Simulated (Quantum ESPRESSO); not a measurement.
# Ti: 7 runs along one coordinate

System: Ti (2 atoms in the cell).
Method: Kohn-Sham DFT of a periodic cell, LDA, JTH 2.0 LDA, no spin polarisation (Quantum ESPRESSO 7.5).

The 7 runs differ only in the geometry, by an even scaling of the cell at fixed fractional positions. The structure derives from an entry of the Crystallography Open Database.

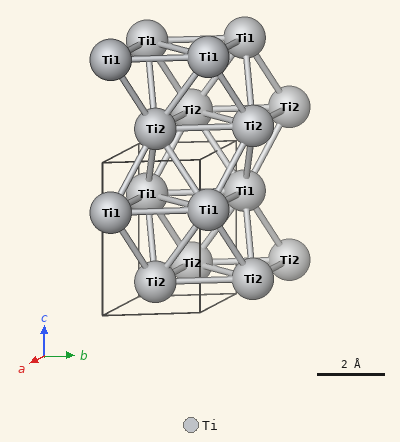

Figure 1. The structure of run 4 (ball-and-stick view of the cell of the calculation, repeated 2 × 2 × 2, seen slightly off an axis; atoms are numbered from 1 in the order of the input).

## Input of run 4
```
&CONTROL
  calculation = 'scf'
  prefix = 'pwscf'
  outdir = './tmp'
  pseudo_dir = './pseudo'
  tprnfor = .true.
  tstress = .true.
  disk_io = 'nowf'
/
&SYSTEM
  ibrav = 0
  nat = 2
  ntyp = 1
  ecutwfc = 36
  ecutrho = 216
  nbnd = 19
  occupations = 'smearing'
  smearing = 'fd'
  degauss = 0.00367493
/
&ELECTRONS
  conv_thr = 4d-10
  electron_maxstep = 120
  mixing_beta = 0.5
/
ATOMIC_SPECIES
Ti    47.8670 Ti.LDA_PW-JTH.UPF
CELL_PARAMETERS angstrom
   2.9500000000    0.0000000000    0.0000000000
  -1.4750000000    2.5547749412    0.0000000000
   0.0000000000    0.0000000000    4.6800000000
ATOMIC_POSITIONS crystal
Ti     0.6666666667    0.3333333333    0.7500000000
Ti     0.3333333333    0.6666666667    0.2500000000
K_POINTS automatic
10 10 6 0 0 0
```

Command:
```bash
OMP_NUM_THREADS=1 pw.x -in pw.in > pw.out
```

Run 2 differs from it as follows:
```diff
-   2.9500000000    0.0000000000    0.0000000000
-  -1.4750000000    2.5547749412    0.0000000000
-   0.0000000000    0.0000000000    4.6800000000
+   2.9101302477    0.0000000000    0.0000000000
+  -1.4550651239    2.5202467229    0.0000000000
+   0.0000000000    0.0000000000    4.6167490031
```

## Results, with one run withheld

| run | volume per atom (Å³) | free energy per atom, from the lowest run given (meV) | pressure (GPa) |
| --- | --- | --- | --- |
| 1 | 16.577 | 0.00 | −3.19 |
| 2 | 16.930 | ? | ? |
| 3 | 17.283 | 24.15 | −7.60 |
| 4 | 17.636 | 43.05 | −9.49 |
| 5 | 17.988 | 65.91 | −11.24 |
| 6 | 18.341 | 92.36 | −12.78 |
| 7 | 18.694 | 122.08 | −14.19 |

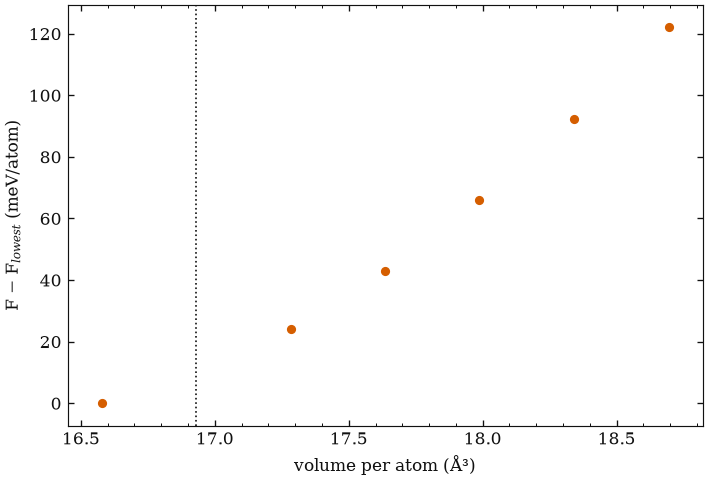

Figure 2. Free energy per atom of the runs given; the dotted line marks run 2.

What should run 2 give?

A cubic polynomial in V^(−2/3) (the Birch–Murnaghan form), fitted to the 6 runs given, misses them by at most 0.02 meV per atom. With x = V^(−2/3) − 0.14707 Å⁻², it reads F = 48.805 − 11282 x + 6.03e+05 x² − 4.6004e+05 x³ (meV per atom). At run 2 it gives 9.63 meV per atom, and the run itself gives 9.66. The slope of the fit gives a pressure −dF/dV of −5.52 GPa there, and the run prints −5.53 GPa. The fit has no minimum inside this range.

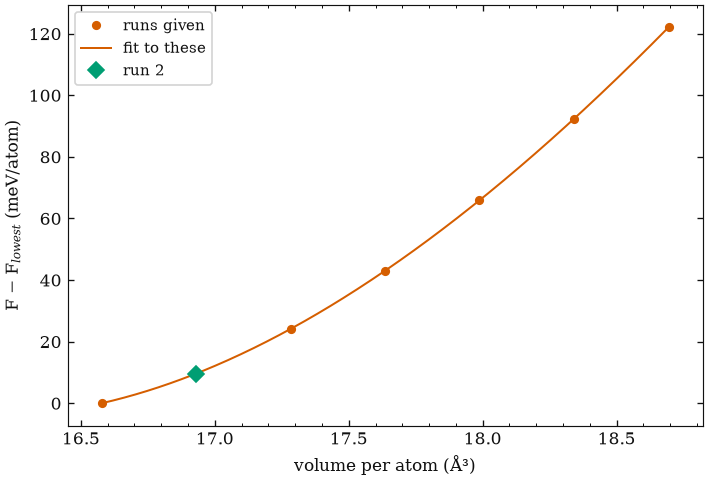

Figure 3. The fit and the withheld run.

## Some lines of the output (run 2)
```
[...]
     number of k points=    56  Fermi-Dirac smearing, width (Ry)=  0.0037
     total energy              =    -359.89416011 Ry
     total energy              =    -359.99777688 Ry
     total energy              =    -359.99992152 Ry
     total energy              =    -360.00011155 Ry
     total energy              =    -360.00027414 Ry
     total energy              =    -360.00027738 Ry
     total energy              =    -360.00027751 Ry
     total energy              =    -360.00027752 Ry
     the Fermi energy is    13.7276 ev
!    total energy              =    -360.00027752 Ry
     The total energy is F=E-TS. E is the sum of the following terms:
     Computing stress (Cartesian axis) and pressure
          total   stress  (Ry/bohr**3)                   (kbar)     P=      -55.30
```

Time and hardware: 7 timed runs behind this (LDA single point; inputs of 2 atoms) took 18 to 20 s of wall time each (median 18 s), on one thread of Arm Neoverse V1. The hosts were shared with other jobs.
